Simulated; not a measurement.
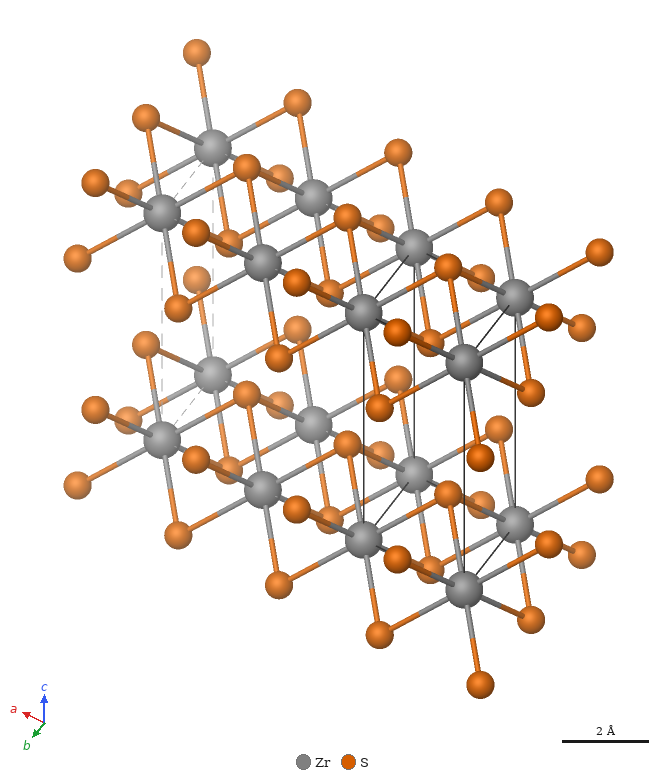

View from a general direction, drawn as a ball-and-stick model. The drawing covers 3×1×1 cells, and the solid lines enclose one unit cell. Some atoms of the next cells are drawn as well.

ZrS2, a = 3.52 Å, b = 3.61 Å, c = 5.90 Å, α = 90.00°, β = 90.00°, γ = 119.07°.

Calculation details: DFT PBEsol, scalar-relativistic, plane waves, PAW; wavefunction cutoff 420 eV, a 12×12×6 sampling of the Brillouin zone, Gaussian smearing of 0.02 eV, no spin polarisation.

**Predict the gap.**

A semiconductor at this level, with a gap of 0.47 eV.

**Give the pressure and its sign.**

The computed pressure is 1.4 GPa (compressed: it would expand). The stress isn't hydrostatic: its largest component is 4.1 GPa in size.

Source of the structure: a structure listed in the Materials Project. Later steps of the study changed the cell or its atoms. The program was used for an electronic-structure calculation on it.

The run behind this (3 atoms in its input, 2 SCF iterations) took 36 s of wall time on one thread of Intel Xeon Platinum 8259CL (Skylake/Cascade Lake), with a peak memory of 0.68 GiB. The host was shared with other jobs. The program was a development build.
